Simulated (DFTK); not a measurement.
Consider MoSe₂.

```yaml
crystal:
  lattice:
    - [3.28800, 0.00000, 0.00000]
    - [-1.64400, 2.84749, 0.00000]
    - [0.00000, 0.00000, 12.90000]
  atoms:
    - { symbol: Mo, position: [0.66667, 0.33333, 0.75000] }
    - { symbol: Mo, position: [0.33333, 0.66667, 0.25000] }
    - { symbol: Se, position: [0.66667, 0.33333, 0.37500] }
    - { symbol: Se, position: [0.33333, 0.66667, 0.87500] }
    - { symbol: Se, position: [0.66667, 0.33333, 0.12500] }
    - { symbol: Se, position: [0.33333, 0.66667, 0.62500] }
```

Space group P6₃/mmc; not relaxed (largest force 1.0 eV/Å); computed pressure about 2 GPa in this cell.

Theory: Kohn-Sham DFT of a periodic cell, PBEsol, cp2k.nc.sr.PBE.v0_1.largecore.gth (DFTK).

Q: What will maps of the valence pseudo-density show?

A: Mo–Se (2.49 Å): ρ is about 0.56 e/Å³ halfway.

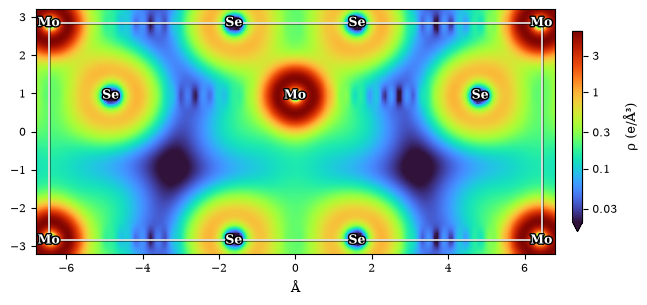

Computed valence pseudo-density on the (110) plane of the conventional cell. 

Time and hardware: the PBEsol band structure behind this (6 atoms in its input) took 3.4 min of wall time on one thread of AMD EPYC 9R14 (Zen 4). The command was `julia --threads=1 run.jl`. The host was shared with other jobs, which can slow a run.
